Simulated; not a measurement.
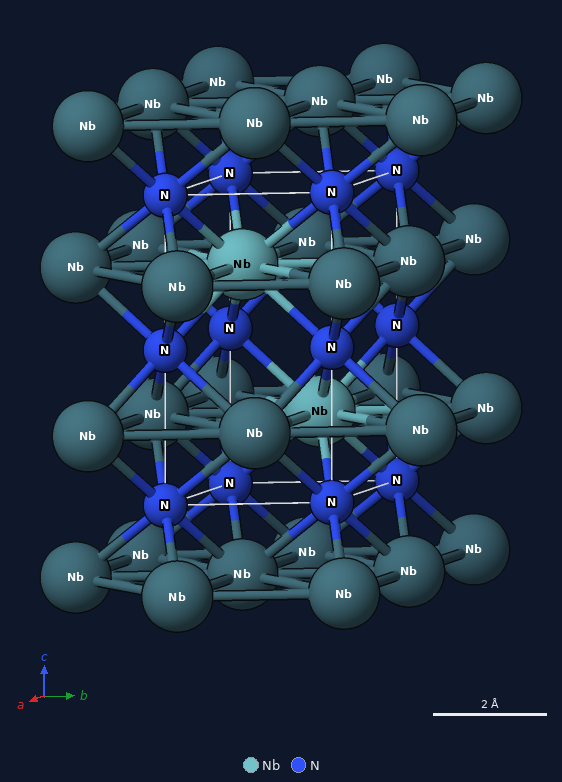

*The input geometry (ball-and-stick view of the cell of the calculation, seen slightly off an axis; neighbours outside the cell are drawn fainter).*

Near neighbours in the crystal (not all of them lie inside the picture): Nb has 6 N at 2.21 Å and 6 Nb at 2.98 Å; N has 6 Nb at 2.21 Å.

## Single-point calculation of NbN

System: NbN (4 atoms in the cell).
Method: DFT PBE, scalar-relativistic, plane waves, PAW.

The structure derives from an entry of the Crystallography Open Database. The run did not end well. It belongs to a series of runs on one base structure; here: states by energy: transport at constant relaxation time.

Output:
```
Warning: checkpoint.read: basis.xc_grid differs: saved 2, current 1 (points along each axis for each point of the dense box; where the key is left out runs that use forces, runs that use the stress, dielectric runs by a finite field, finite-displacement phonons, runs of phonons.displacement_patterns under a GGA or a meta-GGA, phonons by method: dfpt, dielectric runs by the response, runs on support functions, runs on PAW files under a meta-GGA or a hybrid on one, runs at kind: all_electron or under a hybrid on a GGA, runs under a text's formulas of a gradient, and runs on PAW files that evaluate rPW86 or Becke's exchange or LYP's correlation can take a finer level, which can go by the root key accuracy; a number is taken as typed: the saved number, typed, holds this deck to the state's level, where the deck is accepted there); the SCF iterates at this deck's level from the saved density; a trajectory continued from that state goes on on another energy surface; basis.xc_grid: 2, typed and accepted, keeps it on the saved one
band count auto-derived: 23 (N_el = 36.0; filled up to band 18; 22 by the electrons, moments and atoms)
Engine: dft, x86_64-unknown-linux-gnu
Pseudopotentials: kind: paw
Pseudopotential: Nb, paw, valence charge 13, recommended cutoff 420 eV (normal), Nb.paw
Pseudopotential: N, paw, valence charge 5, recommended cutoff 420 eV (normal), N.paw
Functional definition: PBE
  parameter kappa = 0.804
  parameter beta = 0.06672455060314922
  exchange = pbe_x(kappa = kappa, mu = beta*pi^2/3)
  correlation = pbe_c(beta = beta)
Crystal: 4 atoms, lattice volume = 42.943 Å³
Basis set: ecut = 420 eV, 835 PW (Γ)
Bands: 23, of which v1, the nominal top of the filled ones, is band 18 counted from 1 (17 counted from 0)
Symmetry: 24 space group operations
Space group: P63/mmc (ITA 194), of the structure as read, at distance tolerance 3.5e-5 Å
k-points: 185 of 2592
Non-local potential: Nb, projectors of the file, l = 0: 3, l = 1: 2, l = 2: 2, l = 3: 1
Non-local potential: N, projectors of the file, l = 0: 2, l = 1: 2, l = 2: 1
PAW form: soft (Blöchl's): semilocal exchange-correlation on the pseudo side does not see the compensation charge
PAW one-centre angular grid: Nb, 590 points (default); XC on 64 Gauss nodes
PAW one-centre angular grid: N, 110 points (default); XC on 64 Gauss nodes
Initial density: read from a saved state, or passed on in memory by an earlier SCF of this step, an earlier step, the calling program or the single point that the run made first
Initial wavefunctions: pseudopotential atomic-orbital guess
Functional: x = pbe(κ = 0.804, μ = 0.2195149727645171), c = pbe(β = 0.06672455060314922)
iter 1 solved again at ethr=1.08e-8 eV; its pass at ethr=3.10e-3 eV (dr2=3.87e-6 eV) is discarded
SCF iter   1: F=—  HF=-9877.073372 eV  |F-HF|=—  |Δ(HF+E_count)|=         —  Δρ=4.37e-7  dr2=3.24e-11  ethr=1.08e-8  ⟨swp⟩=3.4  Hψ=31816  notcnv=0
eigensolver tolerance schedule: the retry pair's looser diagonalisation over-reported the residual by 119472.56 of it (diagonalisation noise at 0.71 of the residual, at the tolerance the schedule requests for it); recorded, not acted on — ethr = c·dr2/N_el stays at c = 1.0e-1
preconditioner: auto → Kerker (q_TF=auto, 2.649 Å⁻¹)  [metal: Δε(μ)=0.066 eV  Ē_g=9.232 eV  σ=0.150 eV  W_gap=0.11  n_scr=10 (ndim 8)  ℏωp=25.3 eV  f_vac=0.000  D(μ)=0.85/eV (n_scr^D=2)]
SCF iter   2: F=-9877.073372 eV  HF=-9877.073372 eV  |F-HF|=3.64e-12  |Δ(HF+E_count)|=   3.90e-9  Δρ=2.55e-7  dr2=1.48e-11  ethr=1.00e-12  ⟨swp⟩=3.8  Hψ=12652  notcnv=0
SCF 1 converged in 2 iterations: F = -9877.073372 eV  dr2 = 1.48e-11
  greatest PAW one-centre occupation: 0.998 electrons in one spin orbital (limit 2), on the Nb atom at site 1 (counted from 0), in its partial waves of l = 0
NSCF: frozen V_eff on 8 k-points
```

The run was set up as follows.

Input file:
```yaml
crystal:
  lattice:
    - [2.9848138313, 0.0, 0.0]
    - [-1.4924069157, 2.5849246035, 0.0]
    - [0.0, 0.0, 5.5657336603]
  atoms:
    - { symbol: Nb, position: [0.3333333333, 0.6666666667, 0.25] }
    - { symbol: Nb, position: [0.6666666667, 0.3333333333, 0.75] }
    - { symbol: "N", position: [0.0, 0.0, 0.0] }
    - { symbol: "N", position: [0.0, 0.0, 0.5] }
basis:
  ecutwfc: 420
kpoints:
  mp_grid: { grid: [18, 18, 8] }
hamiltonian:
  xc: pbe
scf:
  occupations: { method: fermi_dirac, width: 0.15 }
output:
  eigenvalues: true
  states_by_energy: {}
checkpoint:
  read: start.run
  write: ck
  compress: false
  write_wavefunctions: false
  write_every: 100000
```

Run as:
```bash
dft run input.yaml --threads 1 --pin off --max-ram 3072MiB --backend cpu --events-out ev --progress --plain --runs-dir out
```

Outcome:

```tsv
quantity	value
outcome	stopped at the time limit
space group (tolerance 0.01 Å)	P6₃/mmc (194)
hardware	1 thread of Intel Xeon (Sapphire Rapids), 32 GiB of memory available, shared host
wall time	5.9 min
peak memory	1.2 GiB
```

What went wrong:

The run was cut off by its time limit, so the output is incomplete. Results for this metal are sensitive to the k-point mesh.
